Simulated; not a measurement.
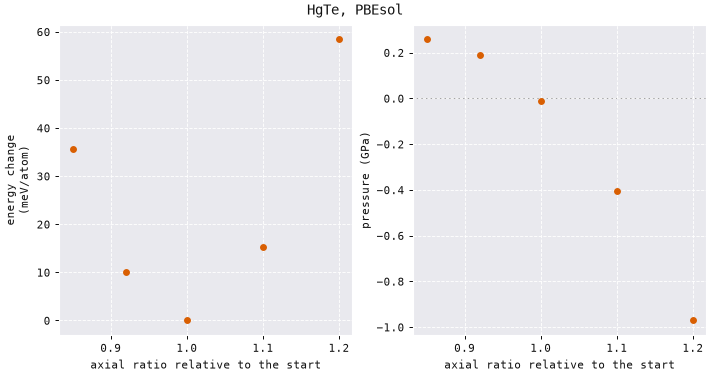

**Figure.** Energy change and pressure against relative axial ratio for HgTe, space group P3_121 (No. 152).

The energy change is 35.67 meV/atom at relative axial ratio 0.85 and 58.43 meV/atom at 1.20; the lowest computed point is at relative axial ratio 1.00 (0.00 meV/atom), and no other minimum shows. The pressure falls from 0.258 GPa at relative axial ratio 0.85 to −0.971 GPa at 1.20, and changes sign near 1.00.

Method: deformation of a crystal at fixed volume, lengths along the axis scaled against those across it, fractional coordinates fixed, by plane-wave density functional theory with PAW datasets, free energies less that of the undisturbed cell, pressure positive in compression; scalar-relativistic. Level: PBEsol, no spin polarisation.

wave cutoff 420 eV; k mesh 12×12×4; occupations Gaussian; smearing width 0.03 eV; k shift (0, 0, 0) (mesh steps); start relaxed; path axial; axis direction (0, 0, 1) (Cartesian unit vector).

Structure:
```xyz
6
Lattice="4.5129 0.0000 0.0000 -2.2565 3.9083 0.0000 0.0000 0.0000 10.1563" Properties=species:S:1:pos:R:3 pbc="T T T"
Hg    0.8026    1.3901    0.0000
Hg   -1.4539    2.5182    6.7709
Hg    2.9077    0.0000    3.3854
Te    1.0351    1.7928    5.0782
Te   -1.2214    2.1155    1.6927
Te    2.4428    0.0000    8.4636
```

Caveats: gap closes along the scan on a mesh chosen for the insulator; narrow smearing for a metal; the atomic fractions, and in a volume scan the shape, are frozen while scaling, which makes layered, chain and framework solids too stiff.

Time and hardware: 5 of the runs behind this (PBEsol single point; inputs of 6 atoms) needed 90 s to 2.3 min of wall time each (median 99 s), on one thread of Intel Xeon at 2.5 GHz (Skylake/Cascade Lake). Launch command: `dft run input.yaml --threads 1 --pin off --max-ram 2560MiB --backend cpu --events-out ev --progress --plain --runs-dir out`. The hosts were shared, and the program was a development build.
